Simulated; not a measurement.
Mg₂Si: phonon calculation (part 1 of 2)

The run: phonon calculation of Mg₂Si (3 atoms in the cell). Method and program: DFT, r2SCAN, all-electron LAPW, scalar-relativistic; harmonic phonons by finite displacements, no spin polarisation.

The structure derives from an entry of the Crystallography Open Database. Figures and captions count atoms from 1; the log counts them from 0 in places.

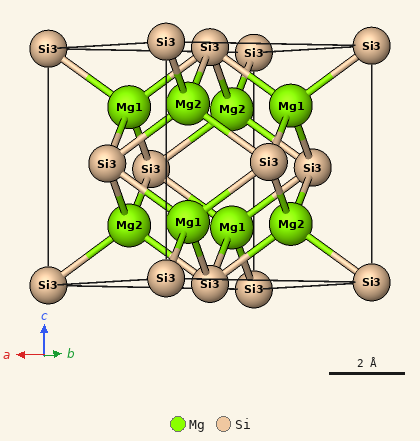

**Figure 1.** The structure as given in the input (ball-and-stick view of the cell 4 times as large as that of the calculation, set on its symmetry axes, seen at an oblique angle; atoms are numbered from 1 in the order of the input). Near neighbours in the crystal (not all of them lie inside the picture): Mg has 4 Si at 2.74 Å; Si has 8 Mg at 2.74 Å.

**Input file**
```yaml
crystal:
  lattice:
    - [0.0, 3.16918242126, 3.16918242126]
    - [3.16918242126, 0.0, 3.16918242126]
    - [3.16918242126, 3.16918242126, 0.0]
  atoms:
    - { symbol: Mg, position: [0.25, 0.25, 0.25] }
    - { symbol: Mg, position: [0.75, 0.75, 0.75] }
    - { symbol: Si, position: [0.0, 0.0, 0.0] }
kpoints:
  mp_grid: { grid: [6, 6, 6] }
scf:
  occupations: { method: fixed }
hamiltonian:
  xc: r2scan
  pseudopotentials: { kind: all_electron, lapw: { basis_error: 0.001 } }
phonons:
  qmesh: [2, 2, 2]
  qpath:
    path:
      - [0.0, 0.0, 0.0]
      - [0.5, 0.0, 0.5]
      - [0.625, 0.25, 0.625]
      - [0.375, 0.375, 0.75]
      - [0.0, 0.0, 0.0]
      - [0.5, 0.5, 0.5]
      - [0.5, 0.25, 0.75]
      - [0.5, 0.0, 0.5]
    npoints: 6
  temperatures: { t_min: 0, t_max: 1000, t_step: 100 }
```

Machine: 2 threads of Arm Neoverse V1, 24 GiB of memory available, shared host.

Launched with:
```bash
dft run input.yaml --threads 2 --pin off --max-ram 6144MiB --backend cpu --events-out ev --progress --plain --runs-dir out
```

**Output**
```
LAPW: plane waves up to 6.556 Å⁻¹, error target 1.0e-3 eV per atom; small_component_spin mean_spin; Mg in spheres of 1.373 Å, 10 of its electrons in bands, Dirac shells []; Si in spheres of 1.289 Å, 12 of its electrons in bands, Dirac shells [] (how accurate: hamiltonian.pseudopotentials.lapw.basis_error, Limitations)
Engine: dft, aarch64-unknown-linux-gnu
Pseudopotentials: kind: all_electron
Pseudopotential: Mg, LAPW, valence charge 10, lapw/all_electron/scalar/gaussian/Mg, Koelling and Harmon's equation, gaussian nucleus
Pseudopotential: Si, LAPW, valence charge 12, lapw/all_electron/scalar/gaussian/Si, Koelling and Harmon's equation, gaussian nucleus
Functional definition: r2SCAN
  parameter k0 = 0.174
  parameter k1 = 0.065
  parameter a1 = 4.9479
  exchange = r2scan_x(k0 = k0, k1 = k1, a1 = a1)
  correlation = r2scan_c
davidson cushion auto → on  (no smearing: the cushion is to keep the highest requested band from converging to the state above it; pin scf.eigensolver.cushion to override)
Crystal: 6 atoms, lattice volume = 127.321 Å³
Basis set: ecut = 163.76905008253533 eV, 609 PW (Γ), FFT grids on a1, a2, −a1+a2+a3, exchange–correlation at level 3
Bands: 39, of which v1, the nominal top of the filled ones, is band 32 counted from 1 (31 counted from 0)
Symmetry: 32 space group operations
k-points: 20 of 108
Non-local potential: Mg, projectors of the file, none
Non-local potential: Si, projectors of the file, none
Initial density: superposition of atomic densities (chi_scale 0.1, normalization cell, long waves kept (reshape's long-wave potential 0.00 eV rms))
Initial wavefunctions: plane waves of lowest kinetic energy (no species holds an atomic orbital)
Functional: x = r2scan, c = r2scan; τ floored in thin density (d = 2e-4 eV/Å³)
iter 1 solved again at ethr=5.17e-3 eV; its pass at ethr=1.00e-1 eV (dr2=3.31e0 eV) is discarded
SCF iter   1: F=—  HF=-37609.273660 eV  |F-HF|=—  |Δ(HF+E_count)|=         —  Δρ=3.23e-2  dr2=3.31e0  dr2_τ=1.54e-1  ethr=5.17e-3  ⟨swp⟩=2.0  Hψ=5434  notcnv=0
preconditioner: auto → Resta (q_TF=auto, 2.433 Å⁻¹)  ε∞=4.0  [insulator: Δε(μ)=0.934 eV  Ē_g=7.582 eV  n_scr=36 (ndim 8)  ℏωp=13.2 eV  f_vac=0.000  ε∞_Penn≈4.0]
SCF iter   2: F=—  HF=-37608.807702 eV  |F-HF|=—  |Δ(HF+E_count)|=   4.66e-1  Δρ=1.81e-2  dr2=1.00e0  dr2_τ=1.24e-3  ethr=5.17e-3  ⟨swp⟩=2.1  Hψ=2242  notcnv=0
iter 3 solved again at ethr=1.21e-4 eV; its pass at ethr=1.57e-3 eV (dr2=7.75e-2 eV) is discarded
SCF iter   3: F=—  HF=-37608.817000 eV  |F-HF|=—  |Δ(HF+E_count)|=   9.30e-3  Δρ=5.31e-3  dr2=7.64e-2  dr2_τ=1.57e-4  ethr=1.21e-4  ⟨swp⟩=2.2  Hψ=4007  notcnv=0  defer=2
SCF iter   4: F=—  HF=-37608.841834 eV  |F-HF|=—  |Δ(HF+E_count)|=         —  Δρ=8.48e-4  dr2=1.22e-3  dr2_τ=2.75e-3  ethr=1.19e-4  ⟨swp⟩=3.0  Hψ=2499  notcnv=0
the basis was enlarged: its passes take 2.1 MiB over the memory plan, 2 of 2 planned eigensolver slots
SCF iter   5: F=—  HF=-37608.841275 eV  |F-HF|=—  |Δ(HF+E_count)|=   5.59e-4  Δρ=2.69e-4  dr2=1.50e-4  dr2_τ=2.88e-5  ethr=1.91e-6  ⟨swp⟩=3.1  Hψ=2419  notcnv=0  defer=1
SCF iter   6: F=—  HF=-37608.841301 eV  |F-HF|=—  |Δ(HF+E_count)|=   2.58e-5  Δρ=6.40e-5  dr2=1.15e-5  dr2_τ=1.20e-5  ethr=2.35e-7  ⟨swp⟩=3.1  Hψ=2387  notcnv=0
SCF iter   7: F=—  HF=-37608.841296 eV  |F-HF|=—  |Δ(HF+E_count)|=   5.08e-6  Δρ=1.75e-5  dr2=6.96e-7  dr2_τ=6.78e-7  ethr=1.79e-8  ⟨swp⟩=3.1  Hψ=2419  notcnv=0
SCF iter   8: F=—  HF=-37608.841295 eV  |F-HF|=—  |Δ(HF+E_count)|=   2.96e-7  Δρ=6.52e-6  dr2=6.46e-8  dr2_τ=1.42e-9  ethr=1.09e-9  ⟨swp⟩=3.0  Hψ=2491  notcnv=0
SCF iter   9: F=-37608.841295 eV  HF=-37608.841295 eV  |F-HF|=1.02e-10  |Δ(HF+E_count)|=   1.81e-8  Δρ=6.40e-7  dr2=6.84e-10  dr2_τ=5.49e-11  ethr=1.01e-10  ⟨swp⟩=3.4  Hψ=2550  notcnv=0
SCF 1 converged in 9 iterations: F = -37608.841295 eV  dr2 = 6.84e-10
Initial density: handed on by an earlier stage of this run
Initial wavefunctions: those handed on with the density
iter 1 solved again at ethr=1.00e-12 eV; its pass at ethr=1.00e-1 eV (dr2=3.76e-10 eV) is discarded
SCF iter   1: F=—  HF=-37608.841295 eV  |F-HF|=—  |Δ(HF+E_count)|=         —  Δρ=4.52e-7  dr2=3.75e-10  dr2_τ=5.40e-11  ethr=2.76e-12 (applied; sched 1.00e-12)  ⟨swp⟩=3.0  Hψ=3218  notcnv=0
preconditioner: auto → Resta (q_TF=auto, 2.433 Å⁻¹)  ε∞=4.3  [insulator: Δε(μ)=0.443 eV  Ē_g=7.265 eV  n_scr=36 (ndim 8)  ℏωp=13.2 eV  f_vac=0.023  ε∞_Penn≈4.3]
SCF iter   2: F=-37608.841295 eV  HF=-37608.841295 eV  |F-HF|=1.46e-11  |Δ(HF+E_count)|=   9.94e-9  Δρ=3.15e-7  dr2=1.98e-10  dr2_τ=5.18e-12  ethr=3.31e-12 (applied; sched 1.00e-12)  ⟨swp⟩=2.2  Hψ=2245  notcnv=0
SCF 2 converged in 2 iterations: F = -37608.841295 eV  dr2 = 1.98e-10
Symmetry: 2 space group operations
k-points: 34 of 108 (time reversal used)
Initial wavefunctions: plane waves of lowest kinetic energy (no species holds an atomic orbital; no wavefunctions were taken with the density)
iter 1 solved again at ethr=1.31e-6 eV; its pass at ethr=1.00e-1 eV (dr2=8.36e-4 eV) is discarded
SCF iter   1: F=—  HF=-37608.841224 eV  |F-HF|=—  |Δ(HF+E_count)|=         —  Δρ=4.17e-4  dr2=8.22e-4  dr2_τ=2.86e-6  ethr=1.31e-6  ⟨swp⟩=5.6  Hψ=11098  notcnv=0
SCF iter   2: F=—  HF=-37608.841032 eV  |F-HF|=—  |Δ(HF+E_count)|=   1.92e-4  Δρ=2.02e-4  dr2=1.68e-4  dr2_τ=4.21e-8  ethr=1.28e-6  ⟨swp⟩=3.0  Hψ=3888  notcnv=0  defer=1
iter 3 solved again at ethr=7.72e-9 eV; its pass at ethr=2.63e-7 eV (dr2=4.94e-6 eV) is discarded
SCF iter   3: F=—  HF=-37608.840988 eV  |F-HF|=—  |Δ(HF+E_count)|=   4.43e-5  Δρ=4.60e-5  dr2=4.95e-6  dr2_τ=5.18e-8  ethr=7.72e-9  ⟨swp⟩=2.4  Hψ=7138  notcnv=0  defer=5
SCF iter   4: F=—  HF=-37608.840989 eV  |F-HF|=—  |Δ(HF+E_count)|=   1.01e-6  Δρ=1.07e-5  dr2=1.87e-7  dr2_τ=5.29e-9  ethr=7.72e-9  ⟨swp⟩=3.1  Hψ=4261  notcnv=0  defer=3
SCF iter   5: F=—  HF=-37608.840989 eV  |F-HF|=—  |Δ(HF+E_count)|=   1.58e-7  Δρ=3.16e-6  dr2=1.62e-8  dr2_τ=3.90e-9  ethr=2.92e-10  ⟨swp⟩=3.3  Hψ=4334  notcnv=0  defer=2
SCF iter   6: F=—  HF=-37608.840989 eV  |F-HF|=—  |Δ(HF+E_count)|=   1.56e-8  Δρ=5.19e-7  dr2=6.39e-10  dr2_τ=2.23e-9  ethr=2.53e-11  ⟨swp⟩=3.6  Hψ=4348  notcnv=0  defer=3
SCF iter   7: F=-37608.840989 eV  HF=-37608.840989 eV  |F-HF|=2.18e-11  |Δ(HF+E_count)|=  9.46e-10  Δρ=2.06e-7  dr2=7.58e-11  dr2_τ=5.43e-12  ethr=3.52e-12 (applied; sched 1.00e-12)  ⟨swp⟩=3.1  Hψ=4014  notcnv=0
SCF 3 converged in 7 iterations: F = -37608.840989 eV  dr2 = 7.58e-11
Symmetry: 1 space group operations
k-points: 56 of 108 (time reversal used)
iter 1 solved again at ethr=1.76e-7 eV; its pass at ethr=1.00e-1 eV (dr2=1.13e-4 eV) is discarded
SCF iter   1: F=—  HF=-37608.841075 eV  |F-HF|=—  |Δ(HF+E_count)|=         —  Δρ=1.83e-4  dr2=9.83e-5  dr2_τ=8.52e-7  ethr=1.76e-7  ⟨swp⟩=7.3  Hψ=19852  notcnv=0
preconditioner: auto → Resta (q_TF=auto, 2.433 Å⁻¹)  ε∞=4.3  [insulator: Δε(μ)=0.431 eV  Ē_g=7.265 eV  n_scr=36 (ndim 8)  ℏωp=13.2 eV  f_vac=0.023  ε∞_Penn≈4.3]
SCF iter   2: F=—  HF=-37608.841064 eV  |F-HF|=—  |Δ(HF+E_count)|=   1.07e-5  Δρ=1.01e-4  dr2=2.71e-5  dr2_τ=3.78e-8  ethr=1.54e-7  ⟨swp⟩=2.8  Hψ=6359  notcnv=0
iter 3 solved again at ethr=1.09e-9 eV; its pass at ethr=4.24e-8 eV (dr2=6.95e-7 eV) is discarded
SCF iter   3: F=—  HF=-37608.841063 eV  |F-HF|=—  |Δ(HF+E_count)|=   1.12e-6  Δρ=1.96e-5  dr2=6.96e-7  dr2_τ=6.02e-9  ethr=1.09e-9  ⟨swp⟩=2.2  Hψ=11822  notcnv=0  defer=1
SCF iter   4: F=—  HF=-37608.841063 eV  |F-HF|=—  |Δ(HF+E_count)|=   2.99e-7  Δρ=3.51e-6  dr2=2.24e-8  dr2_τ=1.23e-8  ethr=1.09e-9  ⟨swp⟩=3.1  Hψ=7063  notcnv=0  defer=1
SCF iter   5: F=—  HF=-37608.841063 eV  |F-HF|=—  |Δ(HF+E_count)|=   9.88e-9  Δρ=1.20e-6  dr2=2.61e-9  dr2_τ=1.20e-9  ethr=3.50e-11  ⟨swp⟩=3.1  Hψ=7021  notcnv=0  defer=4
SCF iter   6: F=-37608.841063 eV  HF=-37608.841063 eV  |F-HF|=8.00e-11  |Δ(HF+E_count)|=   1.02e-9  Δρ=2.57e-7  dr2=1.27e-10  dr2_τ=1.29e-11  ethr=4.08e-12  ⟨swp⟩=3.1  Hψ=7116  notcnv=0
SCF 4 converged in 6 iterations: F = -37608.841063 eV  dr2 = 1.27e-10
Basis set: ecut = 163.76905008253533 eV, 609 PW (Γ), FFT grids on a1, a2, −a2+a3, exchange–correlation at level 3
Symmetry: 24 space group operations
k-points: 16 of 108
iter 1 solved again at ethr=5.17e-3 eV; its pass at ethr=1.00e-1 eV (dr2=3.31e0 eV) is discarded
SCF iter   1: F=—  HF=-37609.273666 eV  |F-HF|=—  |Δ(HF+E_count)|=         —  Δρ=3.23e-2  dr2=3.31e0  dr2_τ=1.54e-1  ethr=5.17e-3  ⟨swp⟩=2.0  Hψ=4336  notcnv=0
preconditioner: auto → Resta (q_TF=auto, 2.433 Å⁻¹)  ε∞=4.0  [insulator: Δε(μ)=0.934 eV  Ē_g=7.588 eV  n_scr=28 (ndim 8)  ℏωp=13.2 eV  f_vac=0.000  ε∞_Penn≈4.0]
SCF iter   2: F=—  HF=-37608.807570 eV  |F-HF|=—  |Δ(HF+E_count)|=   4.66e-1  Δρ=1.81e-2  dr2=1.00e0  dr2_τ=1.24e-3  ethr=5.17e-3  ⟨swp⟩=2.2  Hψ=1795  notcnv=0  defer=1
iter 3 solved again at ethr=1.21e-4 eV; its pass at ethr=1.57e-3 eV (dr2=7.75e-2 eV) is discarded
SCF iter   3: F=—  HF=-37608.817017 eV  |F-HF|=—  |Δ(HF+E_count)|=   9.45e-3  Δρ=5.31e-3  dr2=7.65e-2  dr2_τ=1.55e-4  ethr=1.21e-4  ⟨swp⟩=2.1  Hψ=3200  notcnv=0
SCF iter   4: F=—  HF=-37608.841835 eV  |F-HF|=—  |Δ(HF+E_count)|=         —  Δρ=8.49e-4  dr2=1.22e-3  dr2_τ=2.76e-3  ethr=1.20e-4  ⟨swp⟩=3.0  Hψ=2000  notcnv=0
the basis was enlarged: its passes take 2.1 MiB over the memory plan, 2 of 2 planned eigensolver slots
SCF iter   5: F=—  HF=-37608.841275 eV  |F-HF|=—  |Δ(HF+E_count)|=   5.60e-4  Δρ=2.69e-4  dr2=1.50e-4  dr2_τ=2.88e-5  ethr=1.91e-6  ⟨swp⟩=3.1  Hψ=1939  notcnv=0  defer=1
SCF iter   6: F=—  HF=-37608.841301 eV  |F-HF|=—  |Δ(HF+E_count)|=   2.58e-5  Δρ=6.39e-5  dr2=1.14e-5  dr2_τ=1.19e-5  ethr=2.34e-7  ⟨swp⟩=3.0  Hψ=1914  notcnv=0
SCF iter   7: F=—  HF=-37608.841296 eV  |F-HF|=—  |Δ(HF+E_count)|=   5.03e-6  Δρ=1.74e-5  dr2=6.95e-7  dr2_τ=6.80e-7  ethr=1.79e-8  ⟨swp⟩=3.1  Hψ=1942  notcnv=0  defer=1
SCF iter   8: F=—  HF=-37608.841295 eV  |F-HF|=—  |Δ(HF+E_count)|=   2.99e-7  Δρ=6.52e-6  dr2=6.46e-8  dr2_τ=1.44e-9  ethr=1.09e-9  ⟨swp⟩=3.1  Hψ=1994  notcnv=0
SCF iter   9: F=-37608.841295 eV  HF=-37608.841295 eV  |F-HF|=1.53e-10  |Δ(HF+E_count)|=   1.80e-8  Δρ=6.44e-7  dr2=6.91e-10  dr2_τ=5.98e-11  ethr=1.01e-10  ⟨swp⟩=3.2  Hψ=2036  notcnv=0
SCF 5 converged in 9 iterations: F = -37608.841295 eV  dr2 = 6.91e-10
iter 1 solved again at ethr=1.31e-6 eV; its pass at ethr=1.00e-1 eV (dr2=8.37e-4 eV) is discarded
```

Time and hardware: the r2SCAN phonon run behind this took 2.3 min (wall time) on 2 threads of Arm Neoverse V1. The machine was shared, and the program was a development build.
